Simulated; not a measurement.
System: Cu₃Sb.

Input file:

```
crystal:
  lattice:
    - [0.0, 3.112952, 3.112952]
    - [3.112952, 0.0, 3.112952]
    - [3.112952, 3.112952, 0.0]
  atoms:
    - { symbol: Sb, position: [0.0, 0.0, 0.0] }
    - { symbol: Cu, position: [0.75, 0.75, 0.75] }
    - { symbol: Cu, position: [0.25, 0.25, 0.25] }
    - { symbol: Cu, position: [0.5, 0.5, 0.5] }
hamiltonian:
  xc: pbe
  pseudopotentials: { kind: paw }
kpoints:
  mp_grid: { grid: [7, 7, 7] }
scf:
  occupations: { method: fermi_dirac, width: 0.05 }
output:
  forces: true
  stress: true
  eigenvalues: true
  write_density: true
  write_potential: true
  elf: true
  volumetric_format: npy
```

Launched as:

```sh
dft run input.yaml --threads 2 --pin off --max-ram 5120MiB --backend cpu --events-out ev --progress --plain --runs-dir out
```

Below, planes, directions and counts refer to the conventional cell (a = 6.23 Å, b = 6.23 Å, c = 6.23 Å, α = 90.00°, β = 90.00°, γ = 90.00°).

Space group Fm-3m; a cell that goes back to a database of computed crystals (as listed there, or changed since), not necessarily the ambient phase.

Computed with Kohn-Sham DFT of a periodic cell, PBE, built-in PAW.

Predict the valence pseudo-density and electron localisation function between the atoms.

Cu–Sb (2.70 Å): ρ at the midpoint is about 0.3 e/Å³; the ELF is about 0.40 at the midpoint.
Cu–Cu (2.70 Å): the density is about 0.21 e/Å³ at the midpoint; the ELF is about 0.20 at the midpoint; no localised pair shows between them.
Cu–Sb (3.11 Å): ρ at the midpoint is about 0.17 e/Å³; the ELF is about 0.30 at the midpoint (no localised pair shows between them).

Does the calculation make it a metal, or give it a gap?

It is gapless in this calculation (a metal or semimetal).

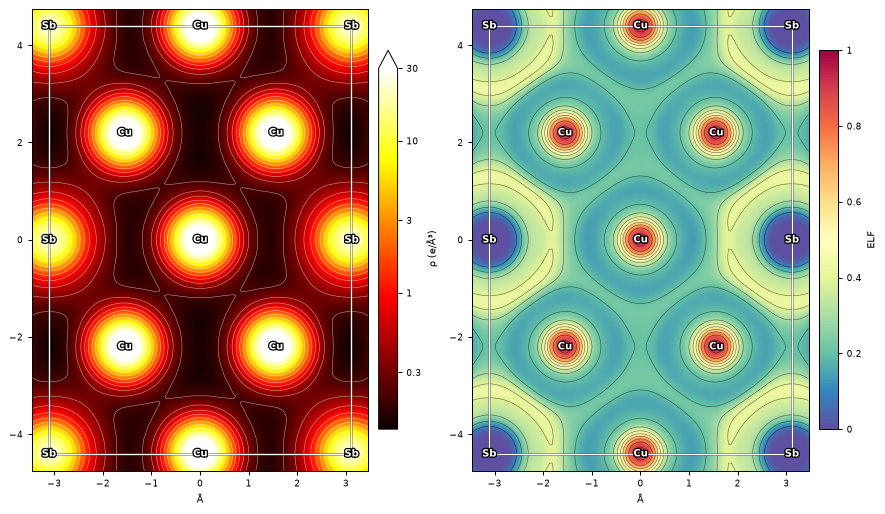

Computed valence pseudo-density and electron localisation function on the (110) plane of the conventional cell, in this order. 

In a PAW calculation such maps are meaningful between the atoms, not at the nuclei.

Time and hardware: the PBE single point behind this (4 atoms in its input) took 2.4 s of wall time on 2 threads of Arm Neoverse V2, with a peak memory of 0.36 GiB. The host was shared with other jobs. The program was a development build.
